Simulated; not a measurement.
# Si: 6 runs along one coordinate

System: Si (4 atoms in the cell).
Method: DFT PBE, scalar-relativistic, plane waves, PAW, PAW set soft_1, no spin polarisation.

The 6 runs differ only in the geometry, by an even scaling of the cell at fixed fractional positions. The structure derives from a Materials Project entry.

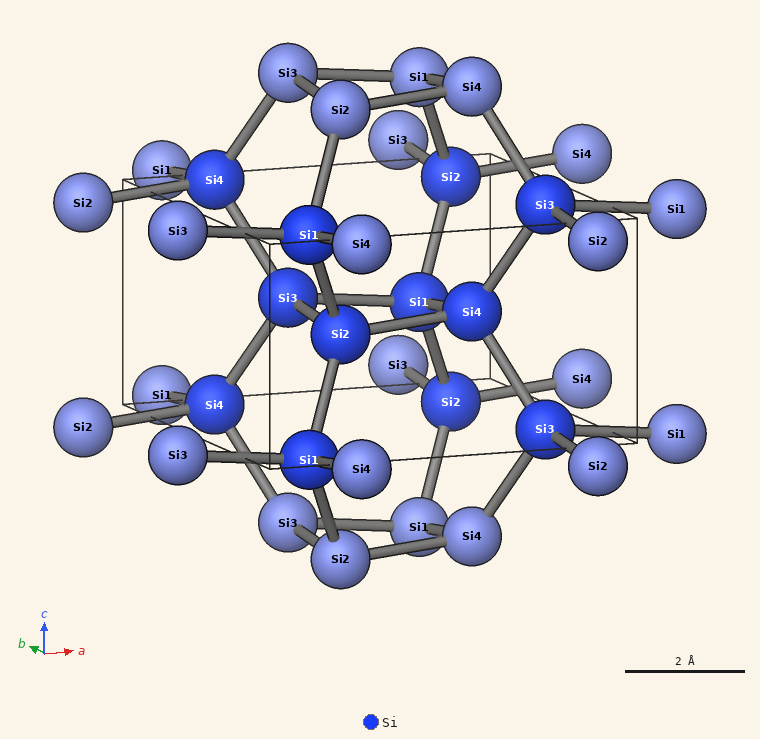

Figure 1. The structure of run 4 (ball-and-stick view of the cell 2 times as large as that of the calculation, set on its symmetry axes, seen slightly off an axis; neighbours outside the cell are drawn fainter; atoms are numbered from 1 in the order of the input).

## Input of run 4
```yaml
crystal:
  lattice:
    - [-3.3455832176, 3.3455832176, 1.9304179803]
    - [3.3455832176, -3.3455832176, 1.9304179803]
    - [3.3455832176, 3.3455832176, -1.9304179803]
  atoms:
    - { symbol: Si, position: [0.1483061898, 0.1483061898, 0.3572210152] }
    - { symbol: Si, position: [0.7910851746, 0.7910851746, 0.6427789848] }
    - { symbol: Si, position: [0.2089148254, 0.8516938102, 0.0] }
    - { symbol: Si, position: [0.8516938102, 0.2089148254, 0.0] }
basis:
  ecutwfc: 420
kpoints:
  mp_grid: { grid: [10, 10, 10] }
hamiltonian:
  xc: pbe
  pseudopotentials: { kind: paw, paw: { folder: soft_1 } }
scf:
  occupations: { method: gaussian, width: 0.05 }
output:
  forces: true
  stress: true
  eigenvalues: true
```

Command:
```bash
dft run input.yaml --threads 1 --pin off --max-ram 2048MiB --backend cpu --events-out ev --progress --plain --runs-dir out
```

Lattice vectors (Å) and fractional positions of run 4:
```
  -3.345583    3.345583    1.930418
   3.345583   -3.345583    1.930418
   3.345583    3.345583   -1.930418
Si  0.148306  0.148306  0.357221
Si  0.791085  0.791085  0.642779
Si  0.208915  0.851694 -0.000000
Si  0.851694  0.208915  0.000000
```

Run 3 differs from it as follows:
```diff
-    - [-3.3455832176, 3.3455832176, 1.9304179803]
-    - [3.3455832176, -3.3455832176, 1.9304179803]
-    - [3.3455832176, 3.3455832176, -1.9304179803]
+    - [-3.3178148769, 3.3178148769, 1.9143955111]
+    - [3.3178148769, -3.3178148769, 1.9143955111]
+    - [3.3178148769, 3.3178148769, -1.9143955111]
```

## Results, with one run withheld

| run | volume per atom (Å³) | free energy per atom, from the lowest run given (meV) | pressure (GPa) | gap on the mesh (eV) |
| --- | --- | --- | --- | --- |
| 1 | 20.027 | 28.59 | 6.71 | 0.08 |
| 2 | 20.542 | 11.34 | 4.06 | 0.16 |
| 3 | 21.073 | ? | ? | ? |
| 4 | 21.607 | 0.00 | −0.45 | 0.32 |
| 5 | 22.708 | 15.93 | −4.02 | 0.34 |
| 6 | 23.268 | 32.63 | −5.49 | 0.34 |

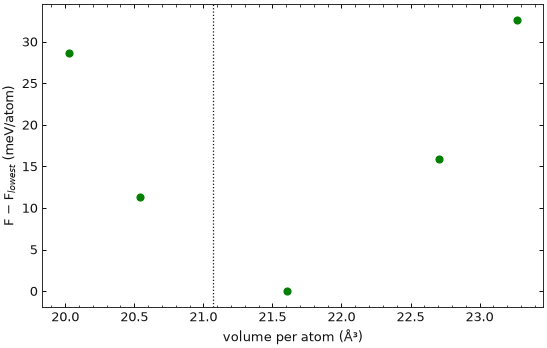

Figure 2. Free energy per atom of the runs given; the dotted line marks run 3.

Estimate the energy of run 3 from the others.

A cubic polynomial in V^(−2/3) (the Birch–Murnaghan form), fitted to the 5 runs given, misses them by under 0.01 meV per atom. With x = V^(−2/3) − 0.12905 Å⁻², it reads F = −0.08925 − 496.79 x + 7.3818e+05 x² + 9.7255e+05 x³ (meV per atom). At run 3 it gives 1.94 meV per atom, and the run itself gives 1.94. The slope of the fit gives a pressure −dF/dV of 1.66 GPa there, and the run prints 1.66 GPa. The fit has its minimum at 21.487 Å³ per atom, where V d²F/dV² gives 82 GPa. Cell shape and fractional positions are held, so this is the stiffness under even scaling; the relaxed bulk modulus wasn't computed. The gap on the mesh lies between 0.08 eV (run 1) and 0.34 eV (run 5); run 3 has 0.24 eV. These are gaps of this functional on this mesh, which can miss the band edges; they aren't the measured gap.

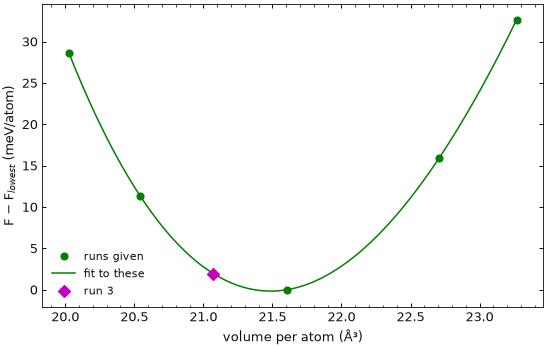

Figure 3. The fit and the withheld run.

## Output, shortened to warnings, some set-up lines, iterations and results (run 3)
```
Basis set: ecut = 420 eV, 1655 PW (Γ), exchange–correlation on 72×72×72 points (8 copies of the dense FFT grid, shifted against one another)
Symmetry: 8 space group operations
k-points: 102 of 1000 (time reversal used)
Initial density: superposition of atomic densities (chi_scale 0.1, normalization cell)
[...]
SCF iter   1: F=—  HF=-2543.203465 eV  |F-HF|=—  |Δ(HF+E_count)|=         —  Δρ=4.51e-2  dr2=1.72e0  ethr=3.10e-3  ⟨swp⟩=7.2  Hψ=9835  notcnv=0
SCF iter   2: F=—  HF=-2542.819266 eV  |F-HF|=—  |Δ(HF+E_count)|=   3.84e-1  Δρ=1.94e-2  dr2=2.59e-1  ethr=3.10e-3  ⟨swp⟩=3.1  Hψ=3236  notcnv=0
SCF iter   3: F=—  HF=-2542.777171 eV  |F-HF|=—  |Δ(HF+E_count)|=   4.21e-2  Δρ=3.30e-3  dr2=1.53e-2  ethr=1.62e-3  ⟨swp⟩=3.0  Hψ=2220  notcnv=0
SCF iter   4: F=—  HF=-2542.773167 eV  |F-HF|=—  |Δ(HF+E_count)|=   4.00e-3  Δρ=7.36e-4  dr2=3.98e-4  ethr=9.59e-5  ⟨swp⟩=2.2  Hψ=2158  notcnv=0
SCF iter   5: F=—  HF=-2542.773221 eV  |F-HF|=—  |Δ(HF+E_count)|=   5.34e-5  Δρ=8.94e-5  dr2=4.16e-6  ethr=2.49e-6  ⟨swp⟩=2.5  Hψ=2060  notcnv=0
SCF iter   6: F=—  HF=-2542.773240 eV  |F-HF|=—  |Δ(HF+E_count)|=   1.91e-5  Δρ=1.01e-5  dr2=7.26e-8  ethr=6.25e-10  ⟨swp⟩=5.8  Hψ=8011  notcnv=0
SCF iter   7: F=-2542.773240 eV  HF=-2542.773240 eV  |F-HF|=2.52e-9  |Δ(HF+E_count)|=   1.15e-7  Δρ=1.53e-6  dr2=1.82e-9  ethr=4.54e-10  ⟨swp⟩=3.0  Hψ=4864  notcnv=0
SCF 1 converged in 7 iterations: F = -2542.773240 eV  dr2 = 1.82e-9
SCF converged after 7 iterations
Free energy (F): -2542.773240 eV
Harris-Foulkes:  -2542.773240 eV  (|F-HF|=2.52e-9)
Internal energy: -2542.773239 eV  (E = F + TS)
E sigma→0 (E₀):  -2542.773240 eV
Entropy (-TS):   -0.000001 eV (-0.000 meV/atom)
Fermi energy:    6.068207 eV
--- Per-component energies (eV) ---
  E_band       = 10.951158
  E_kinetic    = 162.117953
  E_local      = -124.410191  (includes V_loc(G=0)·N_el)
  E_nonlocal   = 91.170762
  E_hartree    = 39.352132
  E_xc         = -225.392473
  E_vxc        = -190.365455  (∫ρ·V_xc dr)
  E_paw        = -2046.175457  (= ΣΔE_a)
  E_vpaw       = -6.266162  (= ΣTr[D̂ρ^β])
  E_aug_tail   = 0.000153  (compensation charges beyond the density's cutoff)
  E_ewald      = -439.436117
  E_smearing   = -0.000001  (= −TS)
  E_closure    = -0.000000  (closes the sum)
  Σ components = -2542.773240   (vs F -2542.773240, Δ=0.00e0)
--- Forces (eV/Å), atoms counted from 1 ---
  atom   1  Si    -0.05794606    -0.05794606     0.25534290
  atom   2  Si     0.05794606     0.05794606     0.25534290
  atom   3  Si     0.05794606    -0.05794606    -0.25534290
  atom   4  Si    -0.05794606     0.05794606    -0.25534290
  max |Σ_I F_I| component: 6.94e-18 eV/Å
--- Stress (GPa, compression-positive) ---
        1.482813      -0.000000       0.000000
       -0.000000       1.482813      -0.000000
        0.000000      -0.000000       2.021242
  P = ⅓ Tr σ = 1.6623 GPa (16.623 kbar)
```

Cost: 6 timed runs behind this (PBE single point; inputs of 4 atoms) took 8.1 to 11 s of wall time each (median 8.8 s), on one thread of Intel Xeon Platinum 8488C (Sapphire Rapids). The hosts were shared, so the times are rough. The program was a development build.
